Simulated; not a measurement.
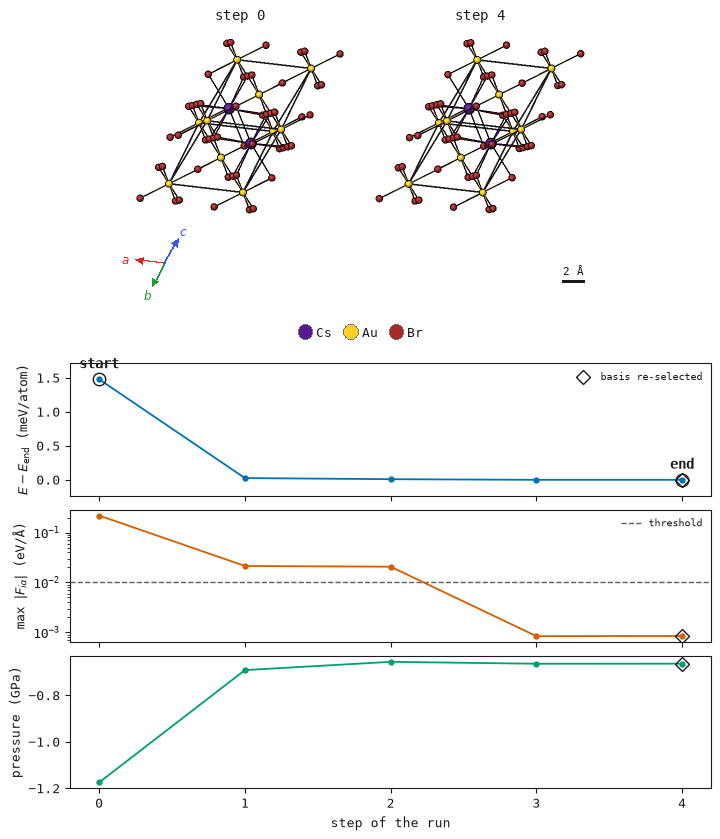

First and last geometry of a relaxation of crystalline CsAuBr$_{3}$ (set up in I4/mmm), with the history of the run. Style: ball-and-stick. Shown: the cell of the calculation, from a free direction.

Case: volume × 1.03, shape and atoms relaxed.

Level of theory: DFT LDA, scalar-relativistic, plane waves, PAW. Set-up: plane-wave cutoff 420 eV; k-point mesh 8 × 8 × 8; occupations gaussian; smearing width 0.01 eV; no spin polarisation; cell relaxed at fixed volume; force threshold 0.01 eV/Å; at most 30 steps.

**Did the run converge, and what did it change?**

It converged. The largest moves relative to the cell, 0.036 Å, are those of Br atoms. Cs and Au stay in place. The drawn cell changes at constant volume: a = b = c 7.685 → 7.691 Å (+0.1 %), α 121.1° → 121.2°, β 121.1° → 121.2°, γ 88.2° → 87.9°. Near-neighbour distances that change, for instance: Au–Br 3.062 → 3.108 Å, Au–Br 2.457 → 2.430 Å, Au–Br 2.505 → 2.480 Å, Au–Br 2.842 → 2.858 Å. The space group stays I4/mmm (No. 139). The energy falls by 1.5 meV per atom in 3 accepted moves (4 points after the start). The largest force component goes from 0.22 to 0.00085 eV/Å. The pressure goes from −1.17 to −0.66 GPa. The SCF was repeated once at an unchanged geometry on a basis and grid sized afresh for the cell, which shifted the energy by less than 0.05 meV per atom at most. The run took 7.7 min on 2 threads of Intel(R) Xeon(R) Processor @ 2.50GHz (Skylake/Cascade Lake), on a shared host, peak memory 1.1 GiB.

| step | E − E(0), meV/atom | largest force component, eV/Å | pressure, GPa | note |
| --- | --- | --- | --- | --- |
| 0 | 0.00 | 0.2192 | -1.17 |  |
| 1 | -1.45 | 0.0214 | -0.69 |  |
| 2 | -1.47 | 0.0207 | -0.66 |  |
| 3 | -1.48 | 0.0008 | -0.66 |  |
| 4 | -1.48 | 0.0008 | -0.66 | same geometry, new basis |
